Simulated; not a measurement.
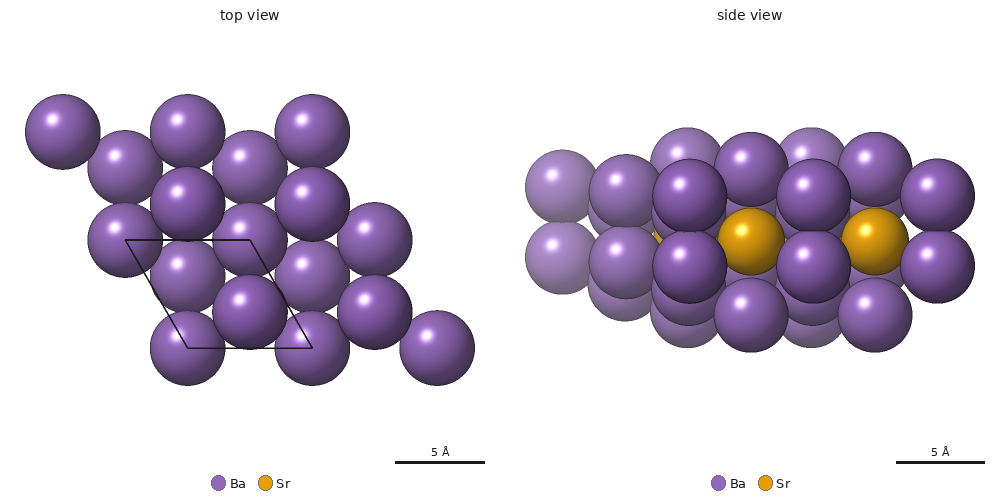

Ba3Sr(111) (Fm-3m bulk, the cell from a database of computed structures, not from a measurement, 7 atomic planes (those closer than 0.6 Å count as one), 8 Å, Ba-terminated, slab composition Ba6Sr), seen from above and from the side.

The calculation used DFT PBEsol, scalar-relativistic, plane waves, PAW. Cutoff 420 eV, 12 × 12 k-points, Gaussian smearing 0.1 eV, dipole correction. The slab is a cut without reconstruction beyond its cell, at the source's lattice constants, with its lower half held fixed and the rest relaxed. No spin polarisation. The run warns that the functional's potential is rough in the thin density of the vacuum, where the tip is; weak contrasts and barriers may feel it.

Tersoff–Hamann simulation (s-wave tip); biases are sample biases. Bias windows are sharp sums over the levels of the k mesh.

```xyz
7
Lattice="7.0892 0.0000 0.0000 -3.5446 6.1394 0.0000 0.0000 0.0000 28.6825" Properties=species:S:1:pos:R:3 pbc="T T T"
Ba    3.5446    2.0465   10.0000
Ba    0.0000    4.0930   11.4471
Ba    0.0000    0.0000   12.8942
Sr    3.5446    2.0465   14.2219
Ba    0.0000    4.0930   15.8113
Ba    0.0000    0.0000   16.9047
Ba    3.5446    2.0465   18.3513
```

Question: What does a constant-current image at a set point of 1.8 × 10⁻⁴ e/Å³ show at −2.00 V?

Answer: The brightest spots lie over the top Ba atoms; the darkest points are over the sites above the Ba atoms 2.5 Å below the top plane. The corrugation is 64 pm at a mean tip height of 4.0 Å.

Question: Describe the constant-current image at a set point of 1.9 × 10⁻⁵ e/Å³ at a sample bias of +0.25 V.

Answer: The brightest spots lie over the sites above the Ba atoms 2.5 Å below the top plane; the darkest points are over the top Ba atoms and the Ba atoms 1.4 Å below the top plane. The corrugation is 50 pm at a mean tip height of 5.0 Å.

The computed images, with the atoms seen from above drawn over one corner (deeper ones smaller):

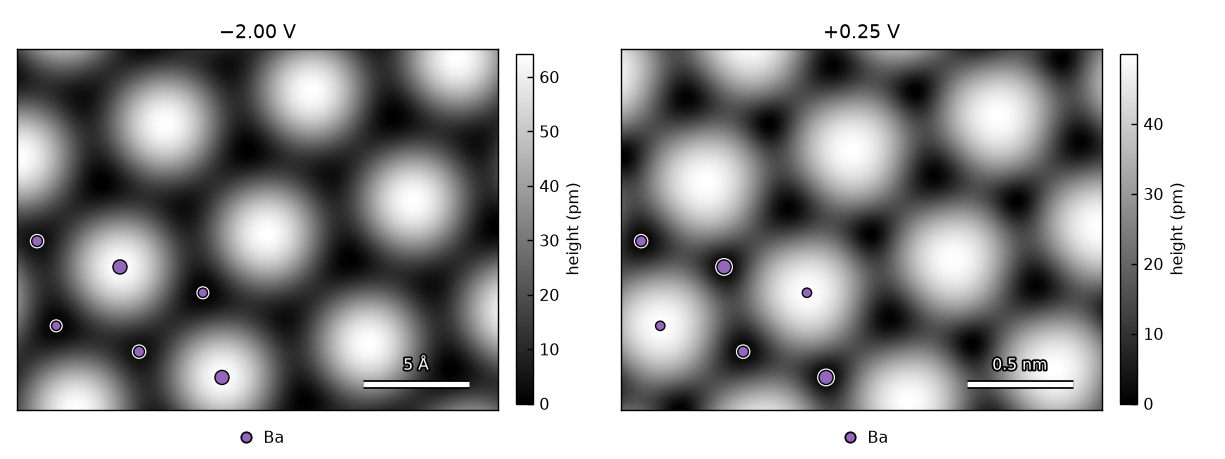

Timing: of two timed runs behind this (inputs of 7 atoms), the shorter took 3.5 min of wall time and the longer 7.9 min, on one thread of Arm Neoverse V1. Of these: PBEsol relaxation, 3.5 min. Launch command: `dft run input.yaml --threads 1 --pin off --max-ram 2211MiB --backend cpu --events-out ev --progress --plain --runs-dir out`. The hosts were shared with other jobs. The program was a development build.
